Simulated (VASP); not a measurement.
## LiF: optical-spectrum calculation (part 3 of 3)

The same run, continued: LiF (2 atoms in the cell); Kohn-Sham DFT of a periodic cell, optPBE-vdW, VASP PAW PBE potentials, hard, no spin polarisation (VASP 6.6.1); cutoff 900 eV, 11×11×11 k-mesh, Gaussian smearing of 0.05 eV. The structure derives from an entry of the Crystallography Open Database.

Geometry of the input (Å; fractional positions):
```
0.0000  2.0140  2.0140
2.0140  0.0000  2.0140
2.0140  2.0140  0.0000
F  0.5000  0.5000  0.5000
Li 0.0000  0.0000  0.0000
```

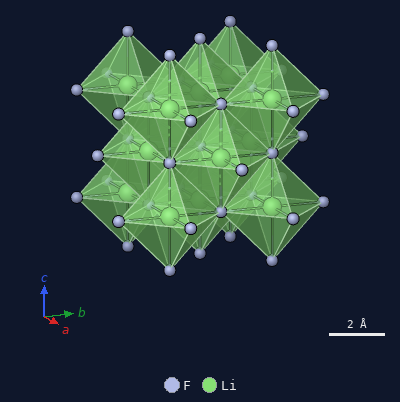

Fig. 1: The structure (polyhedral view of the cell 4 times as large as that of the calculation, set on its symmetry axes, seen slightly off an axis; polyhedra are completed across the faces of the cell).

**Parts of OUTCAR, continued**
```
  frequency dependent IMAGINARY DIELECTRIC FUNCTION (independent particle, no local field effects) current-current
     E(ev)      X         Y         Z        XY        YZ        ZX
  --------------------------------------------------------------------------------------------------------------
     0.00000     0.00000     0.00000     0.00000     0.00000    -0.00000     0.00000
     1.92500    -0.00000    -0.00000    -0.00000     0.00000     0.00000    -0.00000
     3.85000    -0.00000    -0.00000    -0.00000     0.00000     0.00000    -0.00000
     5.77501    -0.00000    -0.00000    -0.00000     0.00000     0.00000    -0.00000
     7.70001    -0.00000    -0.00000    -0.00000     0.00000     0.00000    -0.00000
     9.62501     0.54321     0.54321     0.54321     0.00000     0.00000    -0.00000
    11.55001     4.60013     4.60013     4.60013     0.00000     0.00000    -0.00000
    13.47501     1.56986     1.56986     1.56986    -0.00000     0.00000    -0.00000
    15.40002     0.24362     0.24362     0.24362     0.00000    -0.00000    -0.00000
    17.32502     2.98461     2.98461     2.98461     0.00000     0.00000    -0.00000
    19.25002     2.10413     2.10413     2.10413     0.00000     0.00000     0.00000
    21.17502     3.57323     3.57323     3.57323     0.00000     0.00000     0.00000
    23.10003     0.25737     0.25737     0.25737    -0.00000    -0.00000     0.00000
    25.02503     0.54435     0.54435     0.54435    -0.00000    -0.00000     0.00000
    26.95003     0.27305     0.27305     0.27305    -0.00000     0.00000    -0.00000
    28.87503     0.30868     0.30868     0.30868     0.00000     0.00000    -0.00000
    30.80003     0.36352     0.36352     0.36352     0.00000     0.00000    -0.00000
    32.72504     0.18886     0.18886     0.18886     0.00000     0.00000    -0.00000
    34.65004     0.19207     0.19207     0.19207     0.00000     0.00000    -0.00000
    36.57504     0.28450     0.28450     0.28450    -0.00000    -0.00000    -0.00000
    38.50004     0.48661     0.48661     0.48661    -0.00000    -0.00000    -0.00000
    40.42504     0.15518     0.15518     0.15518    -0.00000     0.00000    -0.00000
    42.35005     0.20222     0.20222     0.20222     0.00000     0.00000     0.00000
    44.27505     0.17115     0.17115     0.17115    -0.00000    -0.00000     0.00000
    46.20005     0.25564     0.25564     0.25564     0.00000     0.00000     0.00000
    48.12505     0.11768     0.11768     0.11768    -0.00000    -0.00000    -0.00000
    50.05006     0.13214     0.13214     0.13214     0.00000     0.00000    -0.00000
    51.97506     0.16814     0.16814     0.16814    -0.00000    -0.00000     0.00000
    53.90006     0.23065     0.23065     0.23065     0.00000     0.00000    -0.00000
    55.82506     0.27175     0.27175     0.27175     0.00000    -0.00000    -0.00000
    57.75006     0.15109     0.15109     0.15109    -0.00000     0.00000    -0.00000
    59.67507     0.26120     0.26120     0.26120     0.00000     0.00000     0.00000
    61.60007     0.27968     0.27968     0.27968    -0.00000     0.00000     0.00000
    63.52507     0.15359     0.15359     0.15359     0.00000     0.00000    -0.00000
    65.45007     0.09912     0.09912     0.09912     0.00000     0.00000     0.00000
    67.37507     0.12746     0.12746     0.12746    -0.00000    -0.00000    -0.00000
    69.30008     0.11396     0.11396     0.11396     0.00000    -0.00000    -0.00000
    71.22508     0.16735     0.16735     0.16735    -0.00000     0.00000    -0.00000
    73.15008     0.08284     0.08284     0.08284     0.00000    -0.00000     0.00000
    75.07508     0.11228     0.11228     0.11228     0.00000    -0.00000     0.00000
    77.00009     0.07222     0.07222     0.07222    -0.00000     0.00000    -0.00000
    78.92509     0.07678     0.07678     0.07678     0.00000     0.00000    -0.00000
    80.85009     0.05727     0.05727     0.05727     0.00000     0.00000    -0.00000
    82.77509     0.09052     0.09052     0.09052    -0.00000     0.00000     0.00000
    84.70009     0.08929     0.08929     0.08929     0.00000     0.00000     0.00000
    86.62510     0.12721     0.12721     0.12721    -0.00000     0.00000    -0.00000
    88.55010     0.07830     0.07830     0.07830     0.00000    -0.00000    -0.00000
    90.47510     0.08590     0.08590     0.08590    -0.00000    -0.00000    -0.00000
    92.40010     0.05325     0.05325     0.05325     0.00000     0.00000     0.00000
    94.32510     0.07522     0.07522     0.07522     0.00000     0.00000     0.00000
    96.25011     0.05422     0.05422     0.05422     0.00000     0.00000    -0.00000
    98.17511     0.03907     0.03907     0.03907    -0.00000     0.00000     0.00000
   100.10011     0.03044     0.03044     0.03044     0.00000     0.00000    -0.00000
   102.02511     0.03671     0.03671     0.03671    -0.00000     0.00000     0.00000
   103.95012     0.05128     0.05128     0.05128     0.00000     0.00000     0.00000
   105.87512     0.03290     0.03290     0.03290     0.00000     0.00000    -0.00000
   107.80012     0.02912     0.02912     0.02912     0.00000    -0.00000    -0.00000
   109.72512     0.02434     0.02434     0.02434     0.00000     0.00000     0.00000
   111.65012     0.02519     0.02519     0.02519    -0.00000     0.00000    -0.00000
   113.57513     0.03329     0.03329     0.03329    -0.00000    -0.00000     0.00000
   115.50013     0.03450     0.03450     0.03450    -0.00000    -0.00000     0.00000
   117.42513     0.02462     0.02462     0.02462    -0.00000     0.00000    -0.00000
   119.35013     0.01318     0.01318     0.01318    -0.00000     0.00000    -0.00000
   121.27513     0.00958     0.00958     0.00958    -0.00000    -0.00000    -0.00000
   123.20014     0.01857     0.01857     0.01857     0.00000     0.00000    -0.00000
   125.12514     0.00707     0.00707     0.00707    -0.00000     0.00000    -0.00000
   127.05014     0.01697     0.01697     0.01697    -0.00000    -0.00000     0.00000
   128.97514     0.01195     0.01195     0.01195     0.00000     0.00000    -0.00000
   130.90015     0.01484     0.01484     0.01484     0.00000    -0.00000     0.00000
   132.82515     0.01042     0.01042     0.01042    -0.00000    -0.00000     0.00000
   134.75015     0.00533     0.00533     0.00533     0.00000    -0.00000    -0.00000
   136.67515     0.00849     0.00849     0.00849     0.00000    -0.00000    -0.00000
   138.60015     0.00821     0.00821     0.00821     0.00000     0.00000    -0.00000
   140.52516     0.01371     0.01371     0.01371     0.00000     0.00000    -0.00000
   142.45016     0.00858     0.00858     0.00858     0.00000     0.00000     0.00000
   144.37516     0.01050     0.01050     0.01050     0.00000     0.00000     0.00000
   146.30016     0.01569     0.01569     0.01569    -0.00000    -0.00000     0.00000
   148.22516     0.00918     0.00918     0.00918     0.00000     0.00000    -0.00000
   150.15017     0.00828     0.00828     0.00828     0.00000     0.00000     0.00000
   152.07517     0.00851     0.00851     0.00851     0.00000    -0.00000    -0.00000
   154.00017     0.00104     0.00104     0.00104     0.00000     0.00000    -0.00000
   155.92517     0.00397     0.00397     0.00397    -0.00000     0.00000     0.00000
   157.85018     0.00579     0.00579     0.00579     0.00000     0.00000    -0.00000
   159.77518    -0.00000    -0.00000    -0.00000     0.00000     0.00000    -0.00000
   161.70018    -0.00000    -0.00000    -0.00000     0.00000     0.00000    -0.00000
   163.62518    -0.00000    -0.00000    -0.00000     0.00000     0.00000    -0.00000
   165.55018    -0.00000    -0.00000    -0.00000     0.00000     0.00000    -0.00000
   167.47519    -0.00000    -0.00000    -0.00000     0.00000     0.00000    -0.00000
   169.40019    -0.00000    -0.00000    -0.00000     0.00000     0.00000    -0.00000
   171.32519    -0.00000    -0.00000    -0.00000     0.00000     0.00000    -0.00000
   173.25019    -0.00000    -0.00000    -0.00000     0.00000     0.00000    -0.00000
   175.17519    -0.00000    -0.00000    -0.00000     0.00000     0.00000    -0.00000
   177.10020    -0.00000    -0.00000    -0.00000     0.00000     0.00000    -0.00000
   179.02520    -0.00000    -0.00000    -0.00000     0.00000     0.00000    -0.00000
   180.95020    -0.00000    -0.00000    -0.00000     0.00000     0.00000    -0.00000
   182.87520    -0.00000    -0.00000    -0.00000     0.00000     0.00000    -0.00000
   184.80021    -0.00000    -0.00000    -0.00000     0.00000     0.00000    -0.00000
   186.72521    -0.00000    -0.00000    -0.00000     0.00000     0.00000    -0.00000
   188.65021    -0.00000    -0.00000    -0.00000     0.00000     0.00000    -0.00000
   190.57521    -0.00000    -0.00000    -0.00000     0.00000     0.00000    -0.00000

  frequency dependent      REAL DIELECTRIC FUNCTION (independent particle, no local field effects) current-current
     E(ev)        X           Y           Z          XY          YZ          ZX
  --------------------------------------------------------------------------------------------------------------
     0.00000     2.05379     2.05379     2.05379    -0.00000     0.00000     0.00000
     1.92500     2.06986     2.06986     2.06986    -0.00000     0.00000     0.00000
     3.85000     2.12335     2.12335     2.12335    -0.00000     0.00000     0.00000
     5.77501     2.23354     2.23354     2.23354    -0.00000     0.00000     0.00000
     7.70001     2.46749     2.46749     2.46749    -0.00000     0.00000     0.00000
     9.62501     3.25925     3.25925     3.25925    -0.00000     0.00000     0.00000
    11.55001     2.94991     2.94991     2.94991     0.00000     0.00000     0.00000
    13.47501     1.28560     1.28560     1.28560     0.00000     0.00000    -0.00000
    15.40002     1.63566     1.63566     1.63566    -0.00000     0.00000    -0.00000
    17.32502     1.83473     1.83473     1.83473     0.00000     0.00000     0.00000
    19.25002     2.66198     2.66198     2.66198     0.00000     0.00000    -0.00000
    21.17502    -0.21463    -0.21463    -0.21463    -0.00000     0.00000    -0.00000
    23.10003    -0.06891    -0.06891    -0.06891     0.00000    -0.00000     0.00000
    25.02503     0.52562     0.52562     0.52562    -0.00000    -0.00000    -0.00000
    26.95003     0.58526     0.58526     0.58526     0.00000     0.00000     0.00000
    28.87503     0.68455     0.68455     0.68455    -0.00000    -0.00000     0.00000
    30.80003     0.77742     0.77742     0.77742    -0.00000     0.00000     0.00000
    32.72504     0.87541     0.87541     0.87541     0.00000    -0.00000    -0.00000
    34.65004     1.01695     1.01695     1.01695     0.00000     0.00000    -0.00000
    36.57504     1.02445     1.02445     1.02445     0.00000     0.00000    -0.00000
    38.50004     0.90902     0.90902     0.90902     0.00000    -0.00000    -0.00000
    40.42504     0.65077     0.65077     0.65077    -0.00000    -0.00000    -0.00000
    42.35005     0.80889     0.80889     0.80889    -0.00000    -0.00000    -0.00000
    44.27505     0.91837     0.91837     0.91837    -0.00000    -0.00000    -0.00000
    46.20005     0.82077     0.82077     0.82077    -0.00000     0.00000    -0.00000
    48.12505     0.89591     0.89591     0.89591    -0.00000    -0.00000    -0.00000
    50.05006     0.91808     0.91808     0.91808    -0.00000    -0.00000    -0.00000
    51.97506     1.01189     1.01189     1.01189     0.00000    -0.00000    -0.00000
    53.90006     0.91870     0.91870     0.91870     0.00000     0.00000    -0.00000
    55.82506     0.87811     0.87811     0.87811    -0.00000    -0.00000    -0.00000
    57.75006     0.86235     0.86235     0.86235     0.00000    -0.00000    -0.00000
    59.67507     1.04090     1.04090     1.04090    -0.00000    -0.00000    -0.00000
    61.60007     0.70506     0.70506     0.70506    -0.00000     0.00000    -0.00000
    63.52507     0.80155     0.80155     0.80155    -0.00000     0.00000    -0.00000
    65.45007     0.81846     0.81846     0.81846     0.00000    -0.00000     0.00000
    67.37507     0.89552     0.89552     0.89552     0.00000     0.00000    -0.00000
    69.30008     0.89127     0.89127     0.89127     0.00000     0.00000     0.00000
    71.22508     0.90587     0.90587     0.90587    -0.00000    -0.00000     0.00000
    73.15008     0.86790     0.86790     0.86790     0.00000     0.00000     0.00000
    75.07508     0.88757     0.88757     0.88757     0.00000    -0.00000    -0.00000
    77.00009     0.91214     0.91214     0.91214     0.00000     0.00000    -0.00000
    78.92509     0.85430     0.85430     0.85430     0.00000    -0.00000    -0.00000
    80.85009     0.88751     0.88751     0.88751     0.00000     0.00000     0.00000
    82.77509     0.89017     0.89017     0.89017     0.00000    -0.00000    -0.00000
    84.70009     0.90559     0.90559     0.90559    -0.00000    -0.00000    -0.00000
    86.62510     0.90188     0.90188     0.90188     0.00000     0.00000     0.00000
    88.55010     0.91734     0.91734     0.91734    -0.00000    -0.00000     0.00000
    90.47510     0.92015     0.92015     0.92015     0.00000     0.00000     0.00000
    92.40010     0.92196     0.92196     0.92196    -0.00000    -0.00000    -0.00000
    94.32510     0.89450     0.89450     0.89450    -0.00000     0.00000    -0.00000
    96.25011     0.90433     0.90433     0.90433     0.00000     0.00000    -0.00000
    98.17511     0.90362     0.90362     0.90362     0.00000    -0.00000    -0.00000
   100.10011     0.91597     0.91597     0.91597    -0.00000     0.00000     0.00000
   102.02511     0.92204     0.92204     0.92204     0.00000     0.00000    -0.00000
   103.95012     0.92193     0.92193     0.92193     0.00000     0.00000    -0.00000
   105.87512     0.91385     0.91385     0.91385     0.00000     0.00000    -0.00000
   107.80012     0.92045     0.92045     0.92045     0.00000     0.00000    -0.00000
   109.72512     0.90941     0.90941     0.90941    -0.00000    -0.00000    -0.00000
   111.65012     0.91823     0.91823     0.91823     0.00000     0.00000    -0.00000
   113.57513     0.91450     0.91450     0.91450     0.00000     0.00000    -0.00000
   115.50013     0.91815     0.91815     0.91815     0.00000     0.00000    -0.00000
   117.42513     0.91720     0.91720     0.91720     0.00000     0.00000     0.00000
   119.35013     0.92713     0.92713     0.92713    -0.00000    -0.00000    -0.00000
   121.27513     0.93596     0.93596     0.93596    -0.00000    -0.00000    -0.00000
   123.20014     0.94128     0.94128     0.94128     0.00000     0.00000     0.00000
   125.12514     0.93891     0.93891     0.93891     0.00000    -0.00000    -0.00000
   127.05014     0.94208     0.94208     0.94208     0.00000     0.00000    -0.00000
   128.97514     0.94811     0.94811     0.94811     0.00000     0.00000    -0.00000
   130.90015     0.94282     0.94282     0.94282     0.00000     0.00000    -0.00000
   132.82515     0.94892     0.94892     0.94892    -0.00000    -0.00000    -0.00000
   134.75015     0.94495     0.94495     0.94495     0.00000     0.00000    -0.00000
   136.67515     0.94989     0.94989     0.94989     0.00000    -0.00000    -0.00000
   138.60015     0.95351     0.95351     0.95351     0.00000    -0.00000    -0.00000
   140.52516     0.95458     0.95458     0.95458     0.00000     0.00000    -0.00000
   142.45016     0.95543     0.95543     0.95543    -0.00000    -0.00000    -0.00000
   144.37516     0.95929     0.95929     0.95929    -0.00000    -0.00000     0.00000
   146.30016     0.95173     0.95173     0.95173     0.00000     0.00000    -0.00000
   148.22516     0.94883     0.94883     0.94883     0.00000     0.00000    -0.00000
   150.15017     0.95466     0.95466     0.95466     0.00000     0.00000     0.00000
   152.07517     0.95526     0.95526     0.95526     0.00000    -0.00000    -0.00000
   154.00017     0.95790     0.95790     0.95790    -0.00000    -0.00000    -0.00000
   155.92517     0.95800     0.95800     0.95800     0.00000     0.00000    -0.00000
   157.85018     0.95817     0.95817     0.95817    -0.00000    -0.00000    -0.00000
   159.77518     0.96046     0.96046     0.96046     0.00000    -0.00000    -0.00000
   161.70018     0.96264     0.96264     0.96264     0.00000    -0.00000    -0.00000
   163.62518     0.96433     0.96433     0.96433     0.00000    -0.00000    -0.00000
   165.55018     0.96574     0.96574     0.96574     0.00000    -0.00000    -0.00000
   167.47519     0.96699     0.96699     0.96699     0.00000    -0.00000    -0.00000
   169.40019     0.96812     0.96812     0.96812     0.00000    -0.00000    -0.00000
   171.32519     0.96916     0.96916     0.96916     0.00000    -0.00000    -0.00000
   173.25019     0.97011     0.97011     0.97011     0.00000    -0.00000    -0.00000
   175.17519     0.97101     0.97101     0.97101     0.00000    -0.00000    -0.00000
   177.10020     0.97185     0.97185     0.97185     0.00000    -0.00000    -0.00000
   179.02520     0.97264     0.97264     0.97264     0.00000    -0.00000    -0.00000
   180.95020     0.97339     0.97339     0.97339     0.00000    -0.00000    -0.00000
   182.87520     0.97410     0.97410     0.97410     0.00000    -0.00000    -0.00000
   184.80021     0.97478     0.97478     0.97478     0.00000    -0.00000    -0.00000
   186.72521     0.97542     0.97542     0.97542     0.00000    -0.00000    -0.00000
   188.65021     0.97604     0.97604     0.97604     0.00000    -0.00000    -0.00000
   190.57521     0.97663     0.97663     0.97663     0.00000    -0.00000    -0.00000
```

**CONTCAR**
```
LiF
   1.00000000000000
     0.0000000000000000    2.0139999999999998    2.0139999999999998
     2.0139999999999998    0.0000000000000000    2.0139999999999998
     2.0139999999999998    2.0139999999999998    0.0000000000000000
  F               Li
     1     1
Direct
     0.5000000000000000    0.5000000000000000    0.5000000000000000
     0.0000000000000000    0.0000000000000000    0.0000000000000000

  0.00000000E+00  0.00000000E+00  0.00000000E+00
  0.00000000E+00  0.00000000E+00  0.00000000E+00
```

**Key numbers**

```json
{"quantity": "outcome", "value": "converged"}
{"quantity": "space group (tolerance 0.01 Å)", "value": "Fm-3m (225)"}
{"quantity": "electrons treated", "value": "10"}
{"quantity": "free energy", "value": "−6.9682 eV"}
{"quantity": "Fermi energy of the self-consistent step", "value": "−0.402 eV"}
{"quantity": "gap on the k-point mesh", "value": "9.33 eV"}
{"quantity": "pressure", "value": "0.61 GPa"}
{"quantity": "largest force (length of the vector)", "value": "under 0.001 eV/Å"}
{"quantity": "hardware", "value": "1 thread of Intel Xeon (Granite Rapids), 176 GiB of memory available, shared host"}
```
